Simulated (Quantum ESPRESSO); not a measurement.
# ZnS: single-point calculation (part 2 of 2)

The same run, continued: ZnS (P6₃mc, 8 atoms in the cell); Kohn-Sham DFT of a periodic cell, PBEsol, GBRV 1.5 PBEsol, no spin polarisation (Quantum ESPRESSO 7.5); cutoff 612.26 eV, 8×8×3 k-mesh, fermi-dirac of 0.05 eV. The structure derives from an entry of the Crystallography Open Database.

Geometry of the input (Å; fractional positions):
```
3.8227  0.0000  0.0000
-1.9114  3.3106  0.0000
0.0000  0.0000  12.5200
Zn 0.6667  0.3333  0.7500
Zn 0.3333  0.6667  0.2500
Zn 0.0000  0.0000  0.5000
Zn 0.0000  0.0000  0.0000
S  0.6667  0.3333  0.9375
S  0.3333  0.6667  0.4375
S  0.0000  0.0000  0.6875
S  0.0000  0.0000  0.1875
```

### Log, continued
```
  -117.9775-117.9775-117.9685-117.9685 -72.3073 -72.3073 -72.3073 -72.3073
   -72.3064 -72.3063 -72.2984 -72.2984 -72.2980 -72.2980 -72.2980 -72.2980
    -6.1029  -5.9774  -5.6057  -5.4578   0.2196   0.2324   0.3206   0.3236
     0.3257   0.3503   0.3736   0.3784   0.4229   0.4470   0.4780   0.6066
     0.6988   0.7209   0.7242   0.7344   0.7722   0.7860   0.7988   0.8932
     2.0950   2.6611   3.5486   3.9275   4.0320   4.4225   5.0458   5.2405
     5.4854   5.8235   5.9237   6.0634  10.2029  10.5146  10.7741  11.0595
    11.8857  12.0862  12.9205  13.1693  13.6499  13.8037  13.9288  14.0655
    14.5191  14.8295  15.1017

          k = 0.0000 0.4330 0.0000 (  5438 PWs)   bands (ev):

  -117.9775-117.9775-117.9685-117.9685 -72.3074 -72.3074 -72.3073 -72.3072
   -72.3064 -72.3064 -72.2984 -72.2984 -72.2982 -72.2981 -72.2980 -72.2980
    -5.7962  -5.5547  -5.5446  -5.2928   0.2102   0.2783   0.3273   0.3467
     0.3507   0.4330   0.4509   0.4516   0.5104   0.5360   0.5613   0.6711
     0.7204   0.7449   0.7651   0.7661   0.7736   0.8061   0.8238   1.0890
     1.8400   2.1684   2.2891   3.0369   3.3721   4.5213   4.5393   4.9463
     5.1381   5.1462   5.6122   5.8471   9.9458  10.1113  10.4165  11.0032
    11.4096  12.0211  12.9663  12.9883  13.4777  14.1111  15.0121  15.1670
    15.1967  15.3455  16.1059

          k = 0.0000 0.4330 0.1018 (  5452 PWs)   bands (ev):

  -117.9775-117.9775-117.9685-117.9685 -72.3074 -72.3074 -72.3073 -72.3073
   -72.3064 -72.3064 -72.2984 -72.2984 -72.2982 -72.2981 -72.2980 -72.2980
    -5.7638  -5.6744  -5.4224  -5.3278   0.2250   0.2571   0.3376   0.3465
     0.3624   0.3950   0.4705   0.4903   0.4996   0.5239   0.5780   0.6315
     0.7286   0.7465   0.7479   0.7565   0.7858   0.7999   0.8922   1.0161
     1.8809   2.0239   2.5083   2.8569   3.6333   4.1778   4.6165   4.8322
     5.1934   5.4767   5.5172   5.7435  10.0092  10.3230  10.4703  10.8040
    11.3513  11.7546  12.8797  13.1637  13.6983  14.3080  14.4064  14.8444
    15.4933  15.9289  16.1484

          k = 0.0000-0.5774 0.0000 (  5430 PWs)   bands (ev):

  -117.9775-117.9775-117.9685-117.9685 -72.3074 -72.3074 -72.3073 -72.3073
   -72.3063 -72.3063 -72.2984 -72.2984 -72.2982 -72.2981 -72.2980 -72.2980
    -5.6006  -5.4454  -5.4371  -5.2790   0.2087   0.3068   0.3399   0.3609
     0.3645   0.4547   0.4711   0.5327   0.5686   0.5688   0.5931   0.7263
     0.7666   0.7776   0.7839   0.8138   0.8790   0.8985   0.9455   0.9474
     1.4155   1.7301   2.1145   2.3318   3.6510   4.1727   4.3697   4.9901
     4.9983   5.0173   5.4861   5.7231   9.7803   9.8242  10.2441  10.8239
    11.3793  12.0461  12.7043  12.9208  13.4106  14.5304  14.8030  15.2901
    15.3058  15.7802  16.7371

          k = 0.0000-0.5774 0.1018 (  5462 PWs)   bands (ev):

  -117.9775-117.9775-117.9685-117.9685 -72.3074 -72.3074 -72.3073 -72.3073
   -72.3064 -72.3064 -72.2984 -72.2984 -72.2982 -72.2982 -72.2981 -72.2980
    -5.5794  -5.5213  -5.3605  -5.3010   0.2300   0.2765   0.3501   0.3603
     0.3739   0.4103   0.5167   0.5442   0.5550   0.5664   0.6163   0.6854
     0.7679   0.7720   0.7937   0.8073   0.8933   0.9029   0.9312   0.9315
     1.5313   1.7243   2.0494   2.2006   3.9022   4.2103   4.4498   4.6735
     4.9785   5.2635   5.3400   5.6158  10.0524  10.0659  10.3545  10.6341
    11.2476  11.4015  12.8466  13.0551  13.6482  14.3130  14.7414  15.0403
    15.6719  16.4623  16.4834

          k = 0.1250 0.2165 0.0000 (  5455 PWs)   bands (ev):

  -117.9775-117.9775-117.9686-117.9685 -72.3074 -72.3073 -72.3073 -72.3073
   -72.3064 -72.3063 -72.2984 -72.2984 -72.2981 -72.2980 -72.2980 -72.2980
    -6.2360  -5.8711  -5.8593  -5.4405   0.2499   0.2515   0.2619   0.2982
     0.3225   0.3513   0.3608   0.3651   0.3740   0.3877   0.4456   0.6822
     0.6897   0.7119   0.7326   0.7416   0.7616   0.7648   0.7844   1.0042
     1.6767   3.4083   3.4471   4.1354   4.5952   4.8517   5.0389   5.2258
     5.4149   5.6441   6.0504   6.2149  10.2369  11.1257  11.1720  11.4295
    11.8266  11.9980  12.3232  12.7368  13.1237  13.6722  13.6798  13.8618
    14.4087  14.5086  15.3090

          k = 0.1250 0.2165 0.1018 (  5455 PWs)   bands (ev):

  -117.9775-117.9775-117.9686-117.9685 -72.3073 -72.3073 -72.3073 -72.3073
   -72.3064 -72.3064 -72.2984 -72.2984 -72.2981 -72.2980 -72.2980 -72.2980
    -6.1889  -6.0565  -5.6606  -5.5012   0.2342   0.2414   0.2946   0.3096
     0.3294   0.3327   0.3555   0.3688   0.3991   0.4030   0.4641   0.6021
     0.6965   0.7108   0.7295   0.7365   0.7667   0.7777   0.7922   0.8711
     2.0516   2.7342   3.9983   4.2254   4.4208   4.5186   5.1358   5.3402
     5.6157   5.6981   5.9908   6.1189  10.3440  10.7290  11.2248  11.3552
    11.9493  12.1379  12.3544  12.8172  13.3370  13.4855  13.7881  13.7922
    14.2959  14.6317  15.0654

          k = 0.1250 0.3608 0.0000 (  5453 PWs)   bands (ev):

  -117.9775-117.9775-117.9685-117.9685 -72.3074 -72.3074 -72.3073 -72.3073
   -72.3064 -72.3064 -72.2984 -72.2984 -72.2981 -72.2981 -72.2980 -72.2980
    -5.9132  -5.6314  -5.6204  -5.3181   0.2472   0.2877   0.3288   0.3421
     0.3502   0.4020   0.4149   0.4205   0.4410   0.4679   0.5344   0.6758
     0.6923   0.7212   0.7443   0.7581   0.7771   0.7933   0.8043   1.0760
     1.9333   2.5985   2.7189   3.4545   3.4640   4.4016   4.6034   4.9228
     4.9542   5.1013   5.5539   5.7851  10.6339  10.7882  11.2333  11.4503
    11.8364  12.0555  12.6423  12.9940  13.4081  13.7631  13.9957  14.3116
    14.3429  15.1527  15.6108

          k = 0.1250 0.3608 0.1018 (  5439 PWs)   bands (ev):

  -117.9775-117.9775-117.9685-117.9685 -72.3074 -72.3073 -72.3073 -72.3073
   -72.3064 -72.3064 -72.2984 -72.2984 -72.2981 -72.2981 -72.2980 -72.2980
    -5.8759  -5.7721  -5.4745  -5.3605   0.2558   0.2754   0.3267   0.3413
     0.3666   0.3870   0.4161   0.4305   0.4660   0.4801   0.5383   0.6149
     0.6988   0.7209   0.7452   0.7584   0.7764   0.7867   0.8576   0.9781
     2.0906   2.3690   2.9607   3.2862   3.6811   4.2006   4.4926   4.6812
     5.0883   5.3378   5.5925   5.7967  10.5523  10.8498  11.1889  11.4711
    11.7293  12.1364  12.5915  12.9269  13.5762  13.6990  14.1617  14.3316
    14.5586  14.9630  15.4234

          k = 0.1250 0.5052 0.0000 (  5449 PWs)   bands (ev):

  -117.9775-117.9775-117.9685-117.9685 -72.3074 -72.3074 -72.3073 -72.3073
   -72.3064 -72.3064 -72.2984 -72.2984 -72.2981 -72.2981 -72.2980 -72.2980
    -5.6125  -5.4467  -5.4387  -5.2751   0.2455   0.3288   0.3511   0.3750
     0.3812   0.4459   0.4577   0.5208   0.5543   0.5747   0.6012   0.6883
     0.7283   0.7370   0.7624   0.7964   0.8137   0.9049   0.9291   1.0644
     1.6542   1.9069   2.0864   2.5614   3.5783   3.9658   4.1778   4.5901
     4.8382   5.1437   5.2637   5.4141  10.2640  10.3449  10.9791  11.5372
    11.7370  12.2387  12.3424  12.7762  13.5899  13.7215  14.6363  15.0159
    15.5636  16.0035  16.3259

          k = 0.1250 0.5052 0.1018 (  5451 PWs)   bands (ev):

  -117.9775-117.9775-117.9685-117.9685 -72.3074 -72.3074 -72.3073 -72.3073
   -72.3064 -72.3064 -72.2984 -72.2984 -72.2982 -72.2981 -72.2981 -72.2980
    -5.5897  -5.5275  -5.3585  -5.2974   0.2643   0.3020   0.3643   0.3684
     0.3882   0.4189   0.4949   0.5278   0.5499   0.5633   0.6151   0.6563
     0.7352   0.7429   0.7701   0.7895   0.8205   0.8516   0.9930   1.0482
     1.6925   1.8386   2.1644   2.4130   3.8101   4.0431   4.1862   4.4556
     4.7531   5.0210   5.2964   5.4689  10.4503  10.6912  10.9649  11.2443
    11.4393  11.6884  12.7075  13.0917  13.4564  13.9718  14.6409  15.1260
    15.3997  15.7760  16.3971

          k = 0.2500 0.4330 0.0000 (  5454 PWs)   bands (ev):

  -117.9775-117.9775-117.9685-117.9685 -72.3074 -72.3074 -72.3073 -72.3073
   -72.3064 -72.3064 -72.2984 -72.2984 -72.2982 -72.2981 -72.2981 -72.2981
    -5.6237  -5.4489  -5.4401  -5.2713   0.3011   0.3330   0.3525   0.4051
     0.4064   0.4417   0.4862   0.4909   0.5227   0.5301   0.5971   0.6681
     0.6968   0.7231   0.7390   0.7837   0.8082   0.8941   0.9205   1.1355
     1.9430   2.0528   2.2174   2.6975   3.5345   3.6188   3.9115   4.4145
     4.7089   4.8912   5.1617   5.3121  10.7694  11.0912  11.6312  11.8222
    12.2343  12.3207  12.6256  13.3641  13.4232  13.5787  14.2651  14.2965
    14.6409  15.2727  15.8902

          k = 0.2500 0.4330 0.1018 (  5457 PWs)   bands (ev):

  -117.9775-117.9775-117.9685-117.9685 -72.3074 -72.3074 -72.3074 -72.3073
   -72.3064 -72.3064 -72.2984 -72.2984 -72.2981 -72.2981 -72.2981 -72.2981
    -5.5995  -5.5337  -5.3568  -5.2940   0.3130   0.3249   0.3517   0.3849
     0.4294   0.4453   0.4855   0.4924   0.5334   0.5392   0.5926   0.6277
     0.7098   0.7324   0.7464   0.7734   0.8135   0.8404   1.0015   1.0948
     1.9385   1.9841   2.3466   2.5686   3.7155   3.7212   3.9831   4.3229
     4.4139   4.7024   5.3754   5.4021  10.9879  11.1114  11.2178  11.6943
    12.4167  12.4256  12.6789  12.9702  13.6463  13.9887  14.3034  14.3791
    14.8461  15.0390  15.3842

          k = 0.2500 0.5774 0.0000 (  5438 PWs)   bands (ev):

  -117.9775-117.9775-117.9685-117.9685 -72.3074 -72.3074 -72.3074 -72.3073
   -72.3064 -72.3063 -72.2984 -72.2983 -72.2982 -72.2981 -72.2981 -72.2980
    -5.4437  -5.3698  -5.3655  -5.3027   0.3109   0.3315   0.3879   0.3978
     0.4346   0.4520   0.4882   0.5345   0.6083   0.6266   0.6473   0.6939
     0.7125   0.7266   0.7408   0.7734   0.9312   0.9690   1.0457   1.0687
     1.7375   1.8506   2.1290   2.2653   3.2192   3.3438   4.0874   4.1357
     4.4058   4.7648   5.0446   5.2468  10.7647  11.0917  11.6772  11.7155
    12.0753  12.2782  12.8445  13.2067  13.4810  14.2543  14.5604  15.1665
    15.6801  15.8655  16.2623

          k = 0.2500 0.5774 0.1018 (  5445 PWs)   bands (ev):

  -117.9775-117.9775-117.9685-117.9685 -72.3074 -72.3074 -72.3074 -72.3073
   -72.3064 -72.3064 -72.2984 -72.2984 -72.2981 -72.2981 -72.2981 -72.2981
    -5.4329  -5.4043  -5.3339  -5.3108   0.3137   0.3207   0.3962   0.4183
     0.4369   0.4471   0.4910   0.5195   0.6111   0.6194   0.6555   0.6783
     0.7169   0.7235   0.7471   0.7635   0.9526   0.9812   1.0304   1.0521
     1.8163   1.8721   2.0769   2.1415   3.3228   3.4247   3.9643   4.1355
     4.4245   4.7993   5.1217   5.1280  10.8911  10.9538  11.3461  11.8178
    12.3886  12.4627  12.7976  13.1643  13.7908  14.0581  14.3575  15.0166
    15.5052  15.6160  16.1559

     the Fermi energy is     7.6284 ev

!    total energy              =   -1941.48377130 Ry
     estimated scf accuracy    <          9.6E-10 Ry
     smearing contrib. (-TS)   =      -0.00000000 Ry
     internal energy E=F+TS    =   -1941.48377130 Ry

     The total energy is F=E-TS. E is the sum of the following terms:
     one-electron contribution =   -1821.06176498 Ry
     hartree contribution      =     936.94663277 Ry
     xc contribution           =    -200.49691380 Ry
     ewald contribution        =    -856.87172530 Ry

     convergence has been achieved in  10 iterations

     Forces acting on atoms (cartesian axes, Ry/au):

     atom    1 type  1   force =     0.00000000    0.00000000    0.00021944
     atom    2 type  1   force =     0.00000000    0.00000000    0.00021944
     atom    3 type  1   force =    -0.00000000   -0.00000000    0.00074715
     atom    4 type  1   force =     0.00000000    0.00000000    0.00074715
     atom    5 type  2   force =     0.00000000   -0.00000000    0.00057643
     atom    6 type  2   force =     0.00000000    0.00000000    0.00057643
     atom    7 type  2   force =    -0.00000000   -0.00000000   -0.00154302
     atom    8 type  2   force =    -0.00000000   -0.00000000   -0.00154302

     Total force =     0.002577     Total SCF correction =     0.000026

     Computing stress (Cartesian axis) and pressure

          total   stress  (Ry/bohr**3)                   (kbar)     P=      -24.56
  -0.00016355   0.00000000   0.00000000          -24.06        0.00        0.00
   0.00000000  -0.00016355   0.00000000            0.00      -24.06        0.00
   0.00000000   0.00000000  -0.00017379            0.00        0.00      -25.57

=------------------------------------------------------------------------------=
   JOB DONE.
=------------------------------------------------------------------------------=
```

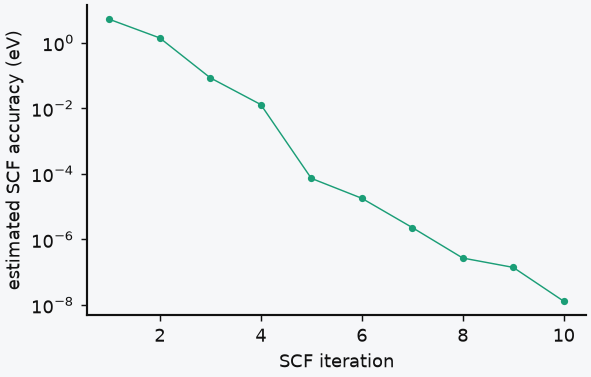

Fig. 1: Convergence of the self-consistent field: estimated SCF accuracy against the iteration. The field takes 10 iterations in all.

### Key numbers

- outcome: converged
- space group (tolerance 0.01 Å): P6₃mc (186)
- electrons treated: 104
- free energy: −26415.2324 eV
- Fermi energy: 7.628 eV
- gap on the k-point mesh: 1.99 eV
- pressure: −2.46 GPa
- largest force (length of the vector): 0.040 eV/Å
- hardware: 2 threads of Arm Neoverse V1, 24 GiB of memory available, shared host
- wall time: 1.8 min (CPU time 3.5 min)
- peak memory: 0.7 GiB
